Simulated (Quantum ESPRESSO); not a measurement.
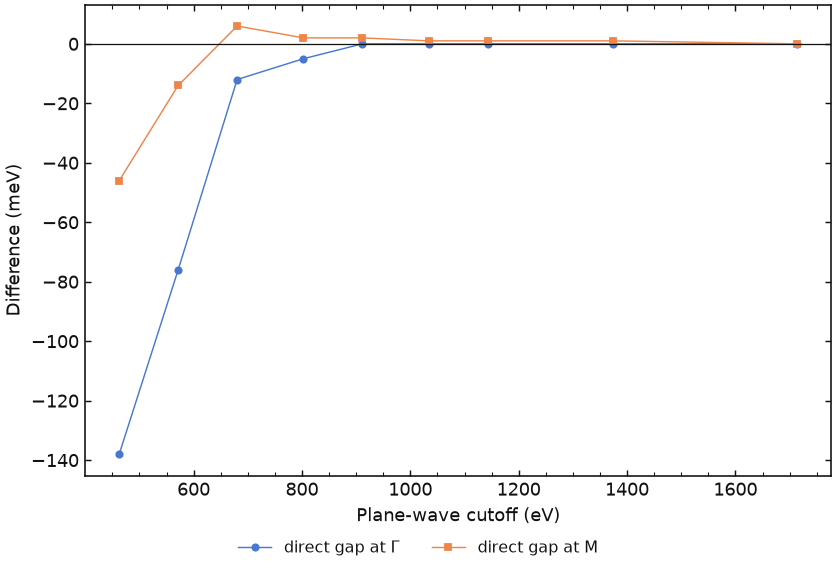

Gaps of wurtzite AlN, space group P6_3mc, 4 atoms in the cell (a = 3.113 Å, c = 4.981 Å (hexagonal axes)) as the plane-wave cutoff is raised, all else fixed. The plot shows differences from the last run. Method: PBEsol, PseudoDojo 0.4 SR PBEsol stringent, no spin polarisation, no spin-orbit coupling, 10×10×6 k mesh, Fermi-Dirac smearing of 0.14 eV (Quantum ESPRESSO).

Which plane-wave cutoff is enough for 10 meV?

Answer. The direct gap at Γ starts −138 meV from the last run and stays within 10 meV of it from 802.7 eV on. The direct gap at M starts −46 meV from the last run and stays within 10 meV of it from 680.3 eV on.

| plane-wave cutoff | direct gap at Γ (eV) | direct gap at M (eV) |
| --- | --- | --- |
| 462.6 eV | 3.998 | 6.310 |
| 571.4 eV | 4.060 | 6.342 |
| 680.3 eV | 4.124 | 6.362 |
| 802.7 eV | 4.131 | 6.358 |
| 911.6 eV | 4.136 | 6.358 |
| 1034 eV | 4.136 | 6.357 |
| 1143 eV | 4.136 | 6.357 |
| 1374 eV | 4.136 | 6.357 |
| 1714 eV | 4.136 | 6.356 |

LDA, GGA and most meta-GGA functionals understate gaps.

Time and hardware: 9 timed runs behind this (PBEsol single point; inputs of 4 atoms) took 11 s to 1.8 min of wall time each (median 28 s), on one thread of Arm Neoverse V1. Launch command: `OMP_NUM_THREADS=1 pw.x -in pw.in > pw.out`. The hosts were shared, so the times are rough. Quantum ESPRESSO was version 7.5.
